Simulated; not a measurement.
Consider TiIn₁₅O₂₄ (cell with a defect).

```
Ti In O
1.0
    -5.57523   -3.21886    4.91903
     5.57523   -3.21886    4.91903
     0.00000    6.43773    4.91903
Ti In O
1 15 24
Direct
  0.64375 0.64375 0.64375
  0.14227 0.14295 0.64162
  0.14295 0.64162 0.14227
  0.64162 0.14227 0.14295
  0.85908 0.85908 0.85908
  0.35798 0.35939 0.85400
  0.35939 0.85400 0.35798
  0.85400 0.35798 0.35939
  0.35740 0.35740 0.35740
  0.85753 0.85783 0.35879
  0.85783 0.35879 0.85753
  0.35879 0.85753 0.85783
  0.14292 0.14292 0.14292
  0.63933 0.64479 0.13501
  0.64479 0.13501 0.63933
  0.13501 0.63933 0.64479
  0.60162 0.24807 0.39901
  0.10365 0.74846 0.40127
  0.10181 0.24974 0.89685
  0.60480 0.74946 0.88801
  0.24807 0.39901 0.60162
  0.74946 0.88801 0.60480
  0.74846 0.40127 0.10365
  0.24974 0.89685 0.10181
  0.39901 0.60162 0.24807
  0.89685 0.10181 0.24974
  0.88801 0.60480 0.74946
  0.40127 0.10365 0.74846
  0.43030 0.73756 0.60042
  0.89451 0.24807 0.60339
  0.89496 0.74650 0.10640
  0.39860 0.25279 0.09908
  0.60042 0.43030 0.73756
  0.10640 0.89496 0.74650
  0.09908 0.39860 0.25279
  0.60339 0.89451 0.24807
  0.73756 0.60042 0.43030
  0.25279 0.09908 0.39860
  0.24807 0.60339 0.89451
  0.74650 0.10640 0.89496
```

The program warned that a starting moment wasn't kept; spin-polarised, but the moments vanished.

These are results of DFT PBE, scalar-relativistic, plane waves, PAW, not measurements.

What can the converged valence pseudo-density and electron localisation function tell about the bonding?

Ti–O (1.89 Å): ρ at the midpoint is about 0.85 e/Å³; the ELF peaks at about 0.80 in the valence shell of O, 0.6 Å from its nucleus, and is about 0.25 at the midpoint; no shared electron pair shows on this line.
In–O (2.14 Å): ρ at the midpoint is about 0.54 e/Å³; the ELF peaks at about 0.80 in the valence shell of O, 0.6 Å from its nucleus, and is about 0.15 at the midpoint; no shared electron pair shows on this line.
In–O (2.18 Å): the density is about 0.49 e/Å³ at the midpoint; the ELF peaks at about 0.80 in the valence shell of O, 0.6 Å from its nucleus, and is about 0.15 at the midpoint; no localised pair shows between them.

Metal or insulator at this level of theory?

It has no gap at the Fermi level at this level of theory.

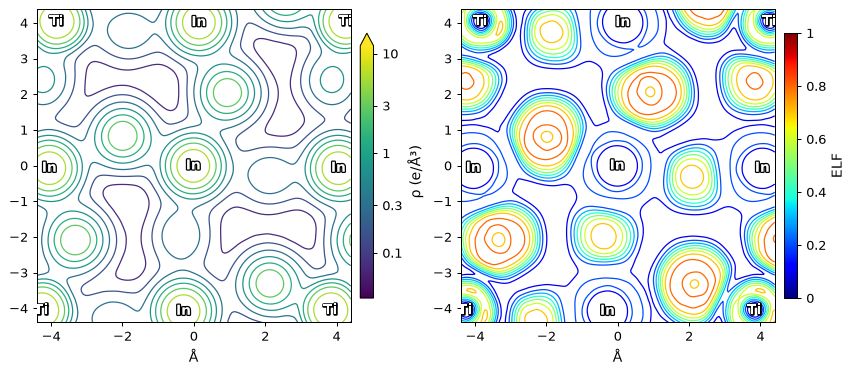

Computed valence pseudo-density and electron localisation function on the (001) plane of the calculation cell, in this order. Atoms just off the plane (O, 0.3 Å away) can leave unmarked features too.

In a PAW calculation such maps are meaningful between the atoms, not at the nuclei.

Time and hardware: the PBE relaxation behind this (40 atoms in its input) took 3.8 min of wall time on 8 threads of Arm Neoverse V1, with a peak memory of 2.5 GiB. The command was `dft run input.yaml --threads 8 --pin off --max-ram 16384MiB --backend cpu --events-out ev --progress --plain --runs-dir out`. The host was shared, so the time is rough. The program was a development build.
